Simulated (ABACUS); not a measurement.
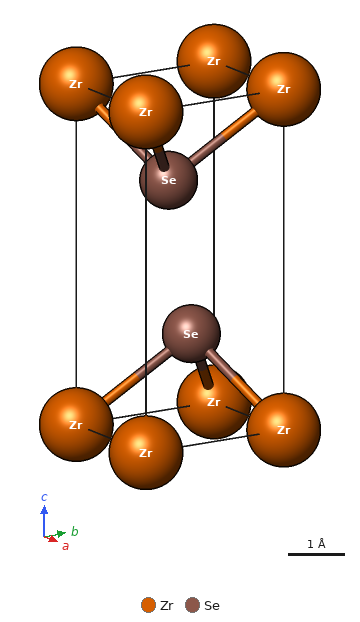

**Figure 1.** The input geometry (ball-and-stick view of the cell of the calculation, seen slightly off an axis).

**Electronic-structure run of ZrSe₂ (part 1 of 2)**

The run: band-structure run of ZrSe₂ (P-3m1, 3 atoms in the cell). Method and program: Kohn-Sham DFT of a periodic cell, PBE, unnamed-code NC PBE, no spin polarisation (ABACUS 3.10.1).

The structure derives from an entry of the Crystallography Open Database.

What the program printed
```
ABACUS v3.10.1

               Atomic-orbital Based Ab-initio Computation at UStc

 ------------------------------------------------------------------------------------

 READING GENERAL INFORMATION
                           global_out_dir = OUT.ZrSe2/
                           global_in_card = INPUT
                               pseudo_dir = ./
                              orbital_dir = ./
                                    DSIZE = 4
                                    GSIZE = 1

 READING UNITCELL INFORMATION
                                    ntype = 2
                  lattice constant (Bohr) = 7.17718
              lattice constant (Angstrom) = 3.798

 READING ATOM TYPE 1
                               atom label = Zr
                      L=0, number of zeta = 2
                      L=1, number of zeta = 1
                      L=2, number of zeta = 1
             number of atom for this type = 1

 READING ATOM TYPE 2
                               atom label = Se
                      L=0, number of zeta = 1
                      L=1, number of zeta = 1
                      L=2, number of zeta = 1
             number of atom for this type = 2

                        TOTAL ATOM NUMBER = 3
CARTESIAN COORDINATES ( UNIT =       7.177179821300 Bohr ).
    atom                   x                   y                   z     mag                  vx                  vy                  vz
tauc_Zr1            0.0000000000        0.0000000000        0.0000000000  0.0000        0.0000000000        0.0000000000        0.0000000000
tauc_Se1            0.5000000000        0.2886751346        1.2227488152  0.0000        0.0000000000        0.0000000000        0.0000000000
tauc_Se2            0.0000000000        0.5773502692        0.4075829384  0.0000        0.0000000000        0.0000000000        0.0000000000

                          Volume (Bohr^3) = 521.997
                             Volume (A^3) = 77.3519

 Lattice vectors: (Cartesian coordinate: in unit of a_0)
                   +1                  +0                  +0
                 -0.5           +0.866025                  +0
                   +0                  +0            +1.63033
 Reciprocal vectors: (Cartesian coordinate: in unit of 2 pi/a_0)
                   +1            +0.57735                  -0
                   -0             +1.1547                  -0
                   +0                  -0           +0.613372
 The esolver type has been set to : ksdft_lcao

                PAO radial cut off (Bohr) = 10

 Read in pseudopotential file is Zr.upf
                     pseudopotential type = NC
          exchange-correlation functional = PBE
                 nonlocal core correction = 1
                        valence electrons = 12
                                     lmax = 2
                           number of zeta = 4
                     number of projectors = 6
                           L of projector = 0
                           L of projector = 0
                           L of projector = 1
                           L of projector = 1
                           L of projector = 2
                           L of projector = 2
                PAO radial cut off (Bohr) = 10

 Read in pseudopotential file is Se.upf
                     pseudopotential type = NC
          exchange-correlation functional = PBE
                 nonlocal core correction = 1
                        valence electrons = 16
                                     lmax = 2
                           number of zeta = 3
                     number of projectors = 6
                           L of projector = 0
                           L of projector = 0
                           L of projector = 1
                           L of projector = 1
                           L of projector = 2
                           L of projector = 2
     initial pseudo atomic orbital number = 28

 SETUP THE ELECTRONS NUMBER
            electron number of element Zr = 12
      total electron number of element Zr = 12
            electron number of element Se = 16
      total electron number of element Se = 32
            AUTOSET number of electrons:  = 44
                           occupied bands = 22
                                   NLOCAL = 28
                                   NBANDS = 28
                                   NBANDS = 28
                                   NLOCAL = 28

%%%%%%%%%%%%%%%%%%%%%%%%%%%%%%%%%%%%%%%%%%%%%%%%%%%%%%%%%%%%%%%%%%%%%%%%%%%%%%%%%%%%%%%%%%%%%%%%%%%%%%%%%%
 Warning: the number of valence electrons in pseudopotential > 4 for Zr: [Kr] 4d2 5s2
 Warning: the number of valence electrons in pseudopotential > 6 for Se: [Ar] 3d10 4s2 4p4
 Pseudopotentials with additional electrons can yield (more) accurate outcomes, but may be less efficient.
 If you're confident that your chosen pseudopotential is appropriate, you can safely ignore this warning.
%%%%%%%%%%%%%%%%%%%%%%%%%%%%%%%%%%%%%%%%%%%%%%%%%%%%%%%%%%%%%%%%%%%%%%%%%%%%%%%%%%%%%%%%%%%%%%%%%%%%%%%%%%

 SETUP THE PLANE WAVE BASIS
 energy cutoff for charge/potential (unit:Ry) = 400
            fft grid for charge/potential = [ 45, 45, 75 ]
                        fft grid division = [ 5, 5, 5 ]
        big fft grid for charge/potential = [ 9, 9, 15 ]
                                     nbxx = 324
                                     nrxx = 40500

 SETUP PLANE WAVES FOR CHARGE/POTENTIAL
                    number of plane waves = 70503
                         number of sticks = 1417

 PARALLEL PW FOR CHARGE/POTENTIAL
     PROC   COLUMNS(POT)             PW
        1            354          17628
        2            355          17629
        3            354          17624
        4            354          17622
 --------------- sum -------------------
        4           1417          70503
                            number of |g| = 3428
                                  max |g| = 521.897
                                  min |g| = 0

----------- Double Check Mixing Parameters Begin ------------
mixing_type: broyden
mixing_beta: 0.7
mixing_gg0: 1
mixing_gg0_min: 0.1
mixing_ndim: 8
----------- Double Check Mixing Parameters End ------------

 LATTICE VECTORS: (CARTESIAN COORDINATE: IN UNIT OF A0)
                   +1                  +0                  +0
                 -0.5           +0.866025                  +0
                   +0                  +0            +1.63033
                       right hand lattice = 1
                                   NORM_A = 1
                                   NORM_B = 1
                                   NORM_C = 1.63033
                           ALPHA (DEGREE) = 90
                           BETA  (DEGREE) = 90
                           GAMMA (DEGREE) = 120

 The lattice vectors have been changed (STRU_SIMPLE.cif)

(for optimal symmetric configuration:)
                             BRAVAIS TYPE = 4
                     BRAVAIS LATTICE NAME = 04. Hexagonal cell
                                    ibrav = 4
                                    IBRAV = 4
                                  BRAVAIS = HEXAGONAL CELL
                       LATTICE CONSTANT A = 1
                                C/A RATIO = 1.63033
Original cell was already a primitive cell.
                        ROTATION MATRICES = 24
              PURE POINT GROUP OPERATIONS = 12
                   SPACE GROUP OPERATIONS = 12
                                       C2 = 3
                                       C3 = 2
                                       C4 = 0
                                       C6 = 0
                                       S1 = 3
                                       S3 = 0
                                       S4 = 0
                                       S6 = 2
                              POINT GROUP = D_3d
                                       C2 = 3
                                       C3 = 2
                                       C4 = 0
                                       C6 = 0
                                       S1 = 3
                                       S3 = 0
                                       S4 = 0
                                       S6 = 2
               POINT GROUP IN SPACE GROUP = D_3d

 SETUP K-POINTS
                                    nspin = 1
                   Input type of k points = Monkhorst-Pack(Gamma)
                                   nkstot = 245
                       right hand lattice = 1
(for reciprocal lattice: )
                             BRAVAIS TYPE = 4
                     BRAVAIS LATTICE NAME = 04. Hexagonal cell
                                    ibrav = 4
                       right hand lattice = 1
(for k-lattice: )
                             BRAVAIS TYPE = 4
                     BRAVAIS LATTICE NAME = 04. Hexagonal cell
                                    ibrav = 4
                       right hand lattice = 1
                        ROTATION MATRICES = 24
                               nkstot_ibz = 32
K-POINTS REDUCTION ACCORDING TO SYMMETRY
     IBZ    DIRECT_X    DIRECT_Y    DIRECT_Z  WEIGHT  ibz2bz
       1  0.00000000  0.00000000  0.00000000  0.0041       0
       2 -0.14285714  0.14285714  0.00000000  0.0245       1
       3 -0.28571429  0.28571429  0.00000000  0.0245       2
       4 -0.42857143  0.42857143  0.00000000  0.0245       3
       5 -0.14285714  0.28571429  0.00000000  0.0245       8
       6 -0.28571429  0.42857143  0.00000000  0.0490       9
       7  0.42857143  0.42857143  0.00000000  0.0245      10
       8  0.42857143  0.28571429  0.00000000  0.0245      16
       9  0.00000000  0.00000000  0.20000000  0.0082      49
      10 -0.14285714  0.14285714  0.20000000  0.0245      50
      11 -0.28571429  0.28571429  0.20000000  0.0245      51
      12 -0.42857143  0.42857143  0.20000000  0.0245      52
      13  0.42857143 -0.42857143  0.20000000  0.0245      53
      14  0.28571429 -0.28571429  0.20000000  0.0245      54
      15  0.14285714 -0.14285714  0.20000000  0.0245      55
      16 -0.14285714  0.28571429  0.20000000  0.0490      57
      17 -0.28571429  0.42857143  0.20000000  0.0490      58
      18  0.42857143  0.42857143  0.20000000  0.0490      59
      19  0.42857143 -0.28571429  0.20000000  0.0490      60
      20  0.42857143  0.28571429  0.20000000  0.0490      65
      21  0.00000000  0.00000000  0.40000000  0.0082      98
      22 -0.14285714  0.14285714  0.40000000  0.0245      99
      23 -0.28571429  0.28571429  0.40000000  0.0245     100
      24 -0.42857143  0.42857143  0.40000000  0.0245     101
      25  0.42857143 -0.42857143  0.40000000  0.0245     102
      26  0.28571429 -0.28571429  0.40000000  0.0245     103
      27  0.14285714 -0.14285714  0.40000000  0.0245     104
      28 -0.14285714  0.28571429  0.40000000  0.0490     106
      29 -0.28571429  0.42857143  0.40000000  0.0490     107
      30  0.42857143  0.42857143  0.40000000  0.0490     108
[... 2 further k points ...]

                               nkstot now = 32
[... K-POINTS DIRECT COORDINATES: 32 rows ...]

           k-point number in this process = 32
       minimum distributed K point number = 32
[... stars of the k points ...]

[... K-POINTS CARTESIAN COORDINATES: 32 rows ...]

[... K-POINTS DIRECT COORDINATES: 32 rows ...]

 SETUP PLANE WAVES FOR WAVE FUNCTIONS
     energy cutoff for wavefunc (unit:Ry) = 100
              fft grid for wave functions = [ 45, 45, 75 ]
                    number of plane waves = 11093
                         number of sticks = 421

 PARALLEL PW FOR WAVE FUNCTIONS
     PROC   COLUMNS(POT)             PW
        1            105           2773
        2            105           2773
        3            106           2776
        4            105           2771
 --------------- sum -------------------
        4            421          11093

 SET NONLOCAL PSEUDOPOTENTIAL PROJECTORS
 SET NONLOCAL PSEUDOPOTENTIAL PROJECTORS
 max number of nonlocal projetors among all species is 6

 -------------------------------------------
 SELF-CONSISTENT
 -------------------------------------------

 SETUP SEARCHING RADIUS FOR PROGRAM TO SEARCH ADJACENT ATOMS
                  longest orb rcut (Bohr) = 8
   longest nonlocal projector rcut (Bohr) = 1.94
                     search radius (Bohr) = 19.9
              searching radius is (Bohr)) = 19.9
         searching radius unit is (Bohr)) = 7.18
                         PeriodicBoundary = 1
                        Radius(unit:lat0) = 2.77
                                   glayer = [ 5, 5, 3 ]
                             glayer_minus = [ 4, 4, 2 ]

Find the coordinate range of the input atom(unit:lat0).
                                  min_tau = [ -6, -3.46, -3.26 ]
                                  max_tau = [ 6.5, 4.04, 4.48 ]
                                BoxNumber = [ 9, 9, 5 ]

 SETUP EXTENDED REAL SPACE GRID FOR GRID INTEGRATION
                          real space grid = [ 45, 45, 75 ]
                 big cell numbers in grid = [ 9, 9, 15 ]
             meshcell numbers in big cell = [ 5, 5, 5 ]
                        extended fft grid = [ 12, 12, 11 ]
                dimension of extened grid = [ 34, 34, 38 ]
                            UnitCellTotal = 75
              Atom number in sub-FFT-grid = 3
    Local orbitals number in sub-FFT-grid = 28
                                ParaV.nnr = 6528
                                 init_chg = atomic

 LCAO ALGORITHM --------------- ION=   1  ELEC=   1--------------------------------

 Density error is 0.0476378667892
----------------------------------------------------------
     Energy           Rydberg                 eV
----------------------------------------------------------
 E_KohnSham     -586.1734032209      -7975.2982998563
 E_Harris       -584.5917910341      -7953.7793620885
 E_Fermi        0.6902827958         9.3917792536
----------------------------------------------------------

 LCAO ALGORITHM --------------- ION=   1  ELEC=   2--------------------------------

 Density error is 0.0546159694139
----------------------------------------------------------
     Energy           Rydberg                 eV
----------------------------------------------------------
 E_KohnSham     -586.1721788368      -7975.2816412559
 E_Harris       -586.6836306372      -7982.2402999934
 E_Fermi        0.6750597249         9.1846587488
----------------------------------------------------------

 LCAO ALGORITHM --------------- ION=   1  ELEC=   3--------------------------------

 Density error is 0.013285922323
----------------------------------------------------------
     Energy           Rydberg                 eV
----------------------------------------------------------
 E_KohnSham     -586.2609991765      -7976.4901039740
 E_Harris       -585.8849709652      -7971.3739776907
 E_Fermi        0.6982546733         9.5002422123
----------------------------------------------------------

 LCAO ALGORITHM --------------- ION=   1  ELEC=   4--------------------------------

 Density error is 0.00106902783185
----------------------------------------------------------
     Energy           Rydberg                 eV
----------------------------------------------------------
 E_KohnSham     -586.2639811867      -7976.5306763035
 E_Harris       -586.2845132242      -7976.8100290058
 E_Fermi        0.7010035906         9.5376431511
----------------------------------------------------------

 LCAO ALGORITHM --------------- ION=   1  ELEC=   5--------------------------------

 Density error is 0.00027987488188
----------------------------------------------------------
     Energy           Rydberg                 eV
----------------------------------------------------------
 E_KohnSham     -586.2640083476      -7976.5310458464
 E_Harris       -586.2608450077      -7976.4880063990
 E_Fermi        0.7011265912         9.5393166600
----------------------------------------------------------

 LCAO ALGORITHM --------------- ION=   1  ELEC=   6--------------------------------

 Density error is 3.10364235861e-05
----------------------------------------------------------
     Energy           Rydberg                 eV
----------------------------------------------------------
 E_KohnSham     -586.2640097050      -7976.5310643149
 E_Harris       -586.2655488297      -7976.5520051813
 E_Fermi        0.7011217055         9.5392501861
```

Hardware: the PBE band structure behind this (3 atoms in its input) on 4 MPI ranks of Intel Xeon Platinum 8488C (Sapphire Rapids). Launch command: `OMP_NUM_THREADS=1 mpirun -np 4 abacus > log`.
